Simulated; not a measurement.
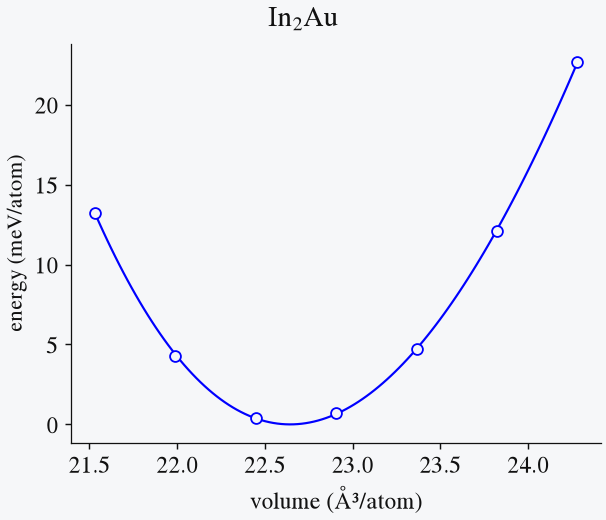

The picture above shows the energy against volume for In₂Au, space group Fm-3m (No. 225).

Structure:
```cif
data_structure
_symmetry_space_group_name_H-M 'P 1'
_symmetry_Int_Tables_number 1
_cell_length_a 4.5976
_cell_length_b 4.5976
_cell_length_c 4.5976
_cell_angle_alpha 60.000
_cell_angle_beta 60.000
_cell_angle_gamma 60.000
_cell_volume 68.72
loop_
_atom_site_label
_atom_site_type_symbol
_atom_site_fract_x
_atom_site_fract_y
_atom_site_fract_z
_atom_site_occupancy
Au1 Au 0.00000 0.00000 0.00000 1
In1 In 0.75000 0.75000 0.75000 1
In2 In 0.25000 0.25000 0.25000 1
```

How it was computed, with an electronic-structure code: plane-wave DFT, no spin polarisation; energies at scaled volumes of the given cell, shape and fractions fixed, counted from the fit's minimum, third-order Birch-Murnaghan fit. Level: LDA.

| setting | value |
| --- | --- |
| k mesh | 7×7×7 |
| occupations | Fermi–Dirac |
| smearing width | 0.05 eV |
| potentials | built-in PAW |
| wave cutoff | 420 eV |
| density cutoff | 1680 eV |

This calculation gives: equilibrium volume 22.64 Å³/atom and bulk modulus 70.2 GPa.

Now the level changes from LDA to PBEsol. What happens?

The equilibrium volume rises from 22.64 to 23.43 Å³/atom (+3.5 %) and the bulk modulus falls from 70.2 to 61.4 GPa (−13 %).

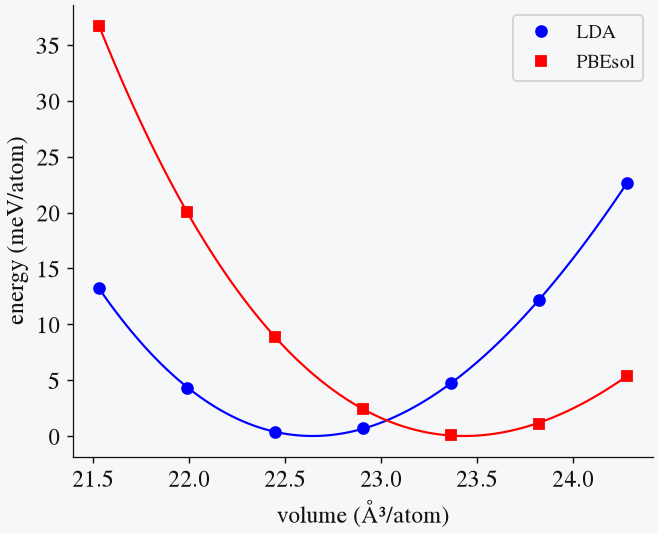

The two results together.

For both, limits of the calculation: spin-orbit coupling left out, heavy elements.

V0 and the bulk modulus come from third-order Birch–Murnaghan fits.

Wall times with 3 atoms in the input: PBEsol single point (7 runs), 0.86 to 1.2 s each on 2 threads; LDA single point (7 runs), 1.5 to 2 s each on one thread; PBEsol equation of state, 6.7 s on 2 threads; LDA equation of state, 13 s on one thread. They ran on Intel Xeon Platinum 8488C (Sapphire Rapids) or Intel Xeon at 2.3 GHz. The times give a sense of scale, and aren't a controlled comparison. The hosts were shared, and the program was a development build.
